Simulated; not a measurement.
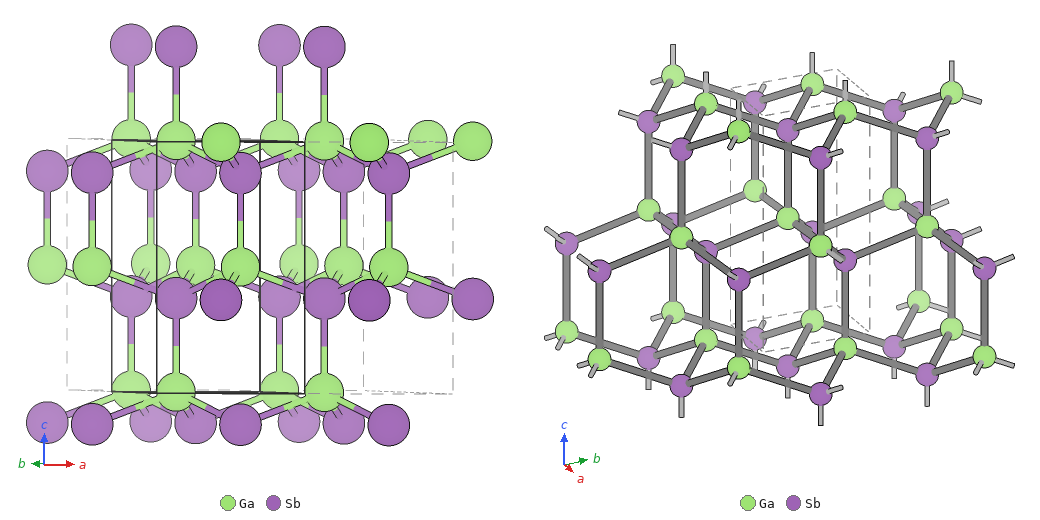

Left: the structure. Right: its underlying net. Nodes are coloured by element. Edges to nodes outside the piece are drawn as stubs.

GaSb (space group P6_3mc, No. 186): the geometry relaxed at a target pressure of 10 GPa with the program, DFT PBE, scalar-relativistic, plane waves, PAW.

Bonds are taken as Ga–Sb below 2.9 Å; no other contact counts. Atoms with one bond or none are removed and atoms with two bonds are replaced by edges, until no such atom is left.

The result is a uninodal 4-connected, three-periodic net: Ga and Sb are 4-connected nodes. It is the lon net, known from lonsdaleite, wurtzite and tridymite. It is a single net, without interpenetration.

```tsv
node	links	point symbol	coordination sequence
Ga and Sb	4	6⁶	4 12 25 44 67 96 130 170 214 264
```

The run behind this (4 atoms in its input) needed 77 s (wall time) on one thread of Intel Xeon Platinum 8488C (Sapphire Rapids), with a peak memory of 0.56 GiB. The host was shared with other jobs. The program was a development build.
